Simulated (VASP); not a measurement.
System: SnO, space group P4/nmm (No. 129).

The given structure:
```cif
data_structure
_symmetry_space_group_name_H-M 'P 1'
_symmetry_Int_Tables_number 1
_cell_length_a 3.8137
_cell_length_b 3.8137
_cell_length_c 4.8869
_cell_angle_alpha 90.000
_cell_angle_beta 90.000
_cell_angle_gamma 90.000
_cell_volume 71.08
loop_
_atom_site_label
_atom_site_type_symbol
_atom_site_fract_x
_atom_site_fract_y
_atom_site_fract_z
_atom_site_occupancy
Sn1 Sn 0.50000 0.00000 0.76463 1
Sn2 Sn 0.00000 0.50000 0.23537 1
O1 O 0.00000 0.00000 0.00000 1
O2 O 0.50000 0.50000 0.00000 1
```

How it was computed, with VASP 6.6.1: plane-wave DFT, no spin polarisation; energies at scaled volumes of the given cell, shape and fractions fixed, counted from the fit's minimum, third-order Birch-Murnaghan fit. Level: PBEsol.

```
       setting                                 value
        k mesh                                 7×7×6
   occupations                           Fermi–Dirac
smearing width                               0.05 eV
    potentials  VASP PAW PBE potentials, recommended
   wave cutoff                                520 eV
```

Describe the result: the energy and pressure against volume. The volume takes the values 16.70, 17.06, 17.41, 17.77, 18.12, 18.48, 18.84 Å³/atom.

A third-order Birch–Murnaghan fit gives V0 = 17.74 Å³/atom, B0 = 94.4 GPa and B′ = 4.3. The energy is 19.95 meV/atom at volume 16.70 Å³/atom and 17.85 meV/atom at 18.84 Å³/atom; the lowest computed point is at volume 17.77 Å³/atom (0.01 meV/atom). The pressure falls from 6.33 GPa at volume 16.70 Å³/atom to −5.10 GPa at 18.84 Å³/atom, and changes sign near 17.72 Å³/atom.

```tsv
volume (Å³/atom)	energy (meV/atom)	pressure (GPa)
16.70	19.95	6.33
17.06	8.32	3.88
17.41	1.85	1.68
17.77	0.01	-0.30
18.12	2.34	-2.08
18.48	8.41	-3.67
18.84	17.85	-5.10
```

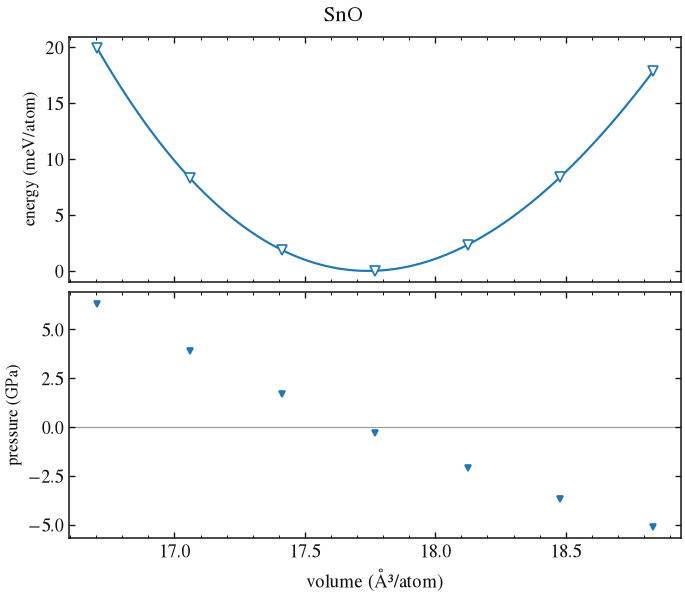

Caveats: the atomic fractions, and in a volume scan the shape, are frozen while scaling, which makes layered, chain and framework solids too stiff.

Wall time of the runs with 4 atoms in the input: PBEsol single point, 40 s; PBEsol equation of state (7 runs), 32 s to 4.6 min each. They ran on one MPI rank of Intel Xeon 6975P-C (Granite Rapids). Launch command: `mpirun -np 1 vasp_std > vasp.out`. Each time covers all that its run computed. The hosts were shared, so the times are rough.
